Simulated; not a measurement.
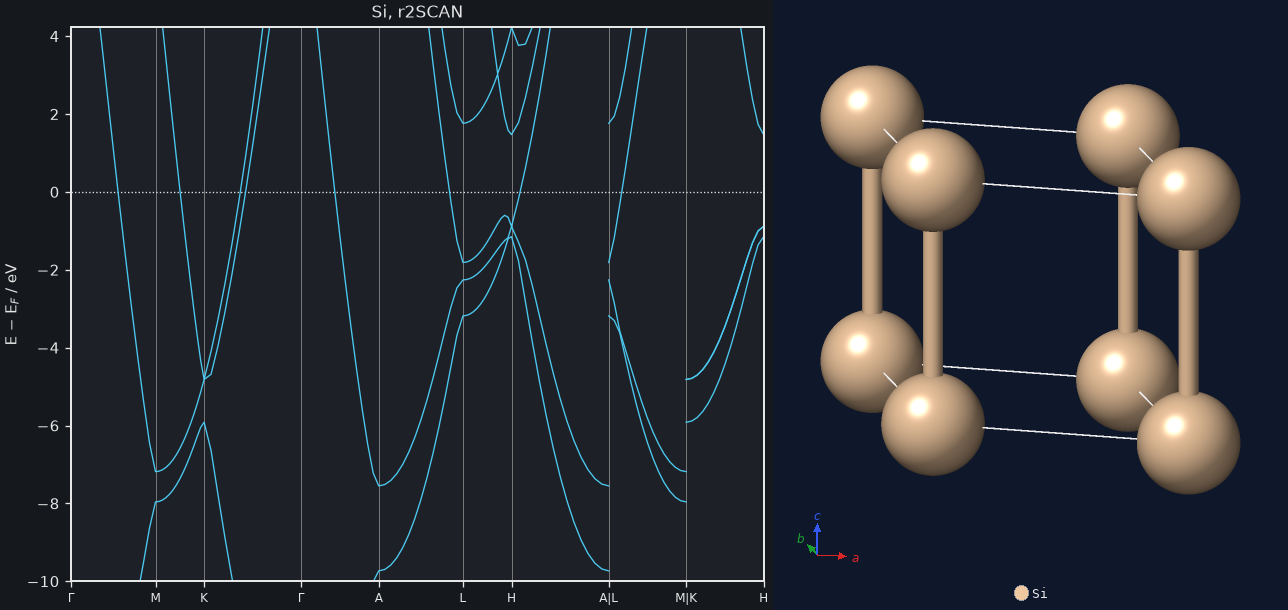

Band structure of Si, space group P6/mmm (No. 191), 1 atom in the cell (a = 2.621 Å, c = 2.466 Å (hexagonal axes)), beside the structure. Level of theory: r2SCAN, built-in PAW, no spin polarisation, no spin-orbit coupling, 12×12×11 k mesh, 500 eV cutoff, Fermi-Dirac smearing of 0.05 eV. Energies are counted from the Fermi level.

A metal: 2 bands cross the Fermi level along this path. Bands cross the Fermi level on Γ–M, M–K, K–Γ, Γ–A, A–L, H–A and L–M, and not on L–H and K–H. At L the nearest levels lie 1.81 eV below and 1.76 eV above the Fermi level.

The PAW data sets were made with another functional. This isn't the form of Si at room conditions, which is diamond.

Cost: the r2SCAN band structure behind this needed 2 s of wall time on 2 threads of Intel Xeon Platinum 8259CL (Skylake/Cascade Lake), with a peak memory of 0.36 GiB. The host was shared, and the program was a development build.
